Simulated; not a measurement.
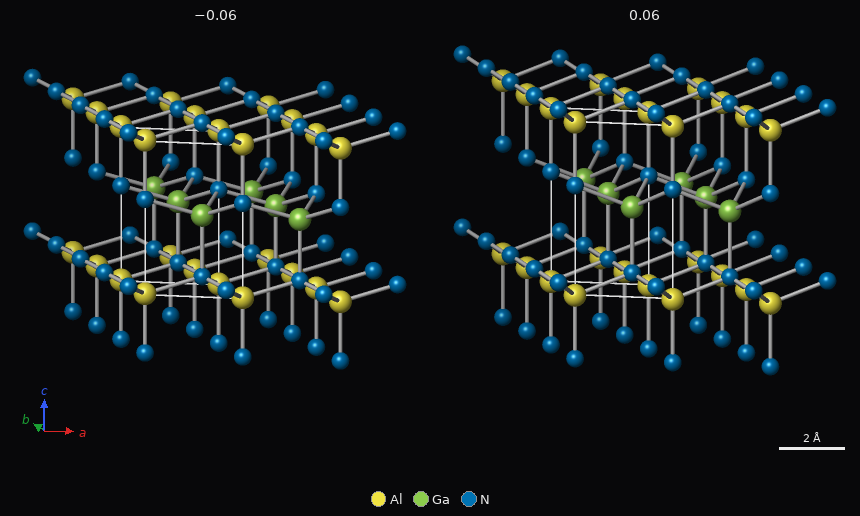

Crystalline AlGaN$_{2}$ (set up in P3m1), under strain along c alone (the other axes held, atoms relaxed), with energies (extrapolated to zero smearing) counted from the relaxed crystal, which is the row at zero. The picture shows the first and the last member. Style: ball-and-stick. Shown: the cell of the calculation, repeated 2 × 3 × 1 with one cell outlined, slightly off an axis.

Computed with an electronic-structure code: DFT r2SCAN, scalar-relativistic, plane waves, PAW. (plane-wave cutoff 500 eV; k-point mesh 12 × 12 × 6; occupations gaussian; smearing width 0.02 eV; no spin polarisation; atoms relaxed in a fixed cell; force threshold 0.008 eV/Å)

| strain | energy (meV/atom) | a (Å) | c (Å) | band gap (eV) |
| --- | --- | --- | --- | --- |
| −0.06 | 50.42 | 3.143 | 4.787 | 3.68 |
| −0.04 | 22.37 | 3.143 | 4.889 | 3.64 |
| −0.02 | 5.56 | 3.143 | 4.991 | 3.58 |
| 0.0 | 0.00 | 3.143 | 5.093 | 3.39 |
| 0.02 | 5.43 | 3.143 | 5.195 | 3.16 |
| 0.04 | ? | ? | ? | ? |
| 0.06 | 46.80 | 3.143 | 5.399 | 2.67 |

Estimate the missing row from the others, and compare with the calculation.

A parabola through three neighbouring rows (0.0, 0.02, 0.06) gives, with Lagrange weights, (−0.3333)(0.00) + (1.0000)(5.43) + (0.3333)(46.80) = 21.03 meV/atom. The calculation gives 21.29 meV/atom (a = 3.143 Å, c = 5.297 Å). The estimate is 0.26 meV/atom too low. For the gap a parabola through the rows 0.0, 0.02, 0.06 gives 2.92 eV, and the calculation 2.92 eV (semilocal gaps, lower than measured ones as a rule). From the first member to the last: Ga–N 1.910 → 2.050 Å, Al–N 1.845 → 1.972 Å, Ga–N 1.899 → 1.958 Å.

The whole series:

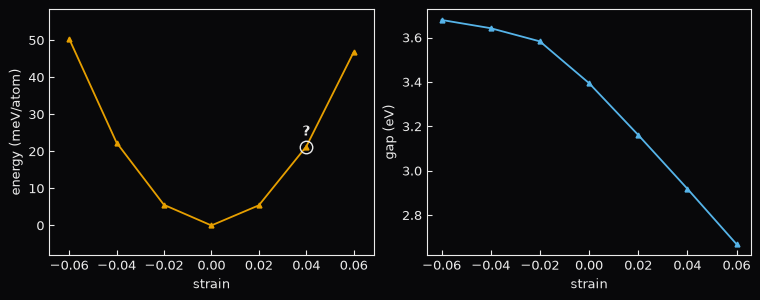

Whether another phase lies lower wasn't checked.

Wall-clock times with 4 atoms in the input, where recorded: r2SCAN single point, 16 s on one thread of Arm Neoverse V1; r2SCAN relaxation (6 runs), 1.8 to 3.1 min each on one thread of Intel Xeon at 2.5 GHz (Skylake/Cascade Lake). Launch command: `dft run input.yaml --threads 1 --pin off --max-ram 2560MiB --backend cpu --events-out ev --progress --plain --runs-dir out`. Each time covers all that its run computed. The hosts were shared, so the times are rough. The program was a development build.
